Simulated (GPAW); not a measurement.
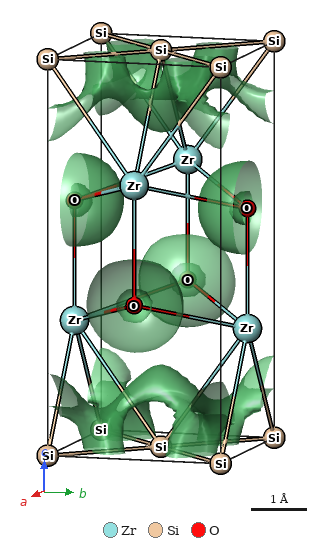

The picture shows: ZrSiO. Isosurface of the electron localisation function at 0.65 (green), seen slightly off an axis. Only the valence region is drawn (cores and ρ < 0.01 e/Å³ removed). Sticks mark near contacts.

Space group P4/nmm; a cell that goes back to a database of computed crystals (as listed there, or changed since), not necessarily the ambient phase; not relaxed (largest force 0.4 eV/Å); computed pressure about −7 GPa in this cell.

Method: Kohn-Sham DFT of a periodic cell, PBEsol, PAW data sets made by gpaw-setup for the functional (GPAW).

What do the ELF domains correspond to?

Answer. The ELF exceeds this value in two regions wrapped around O (the valence shell of each) and sheets that run through the cell in two directions, counted in one cell of 6 atoms. Regions shared between cells count once.

Values along some short contacts:
Zr–O (2.23 Å): the ELF peaks at about 0.90 in the valence shell of O, 0.6 Å from its nucleus, and drops to about 0.20 between the two atoms (no shared electron pair shows on this line). Si–Si (2.35 Å): the ELF peaks at about 0.80 between the atoms.

Time and hardware: the PBEsol single point behind this (6 atoms in its input) took 2.3 min (wall time) on one thread of Arm Neoverse V2. The host was shared, so the time is rough.
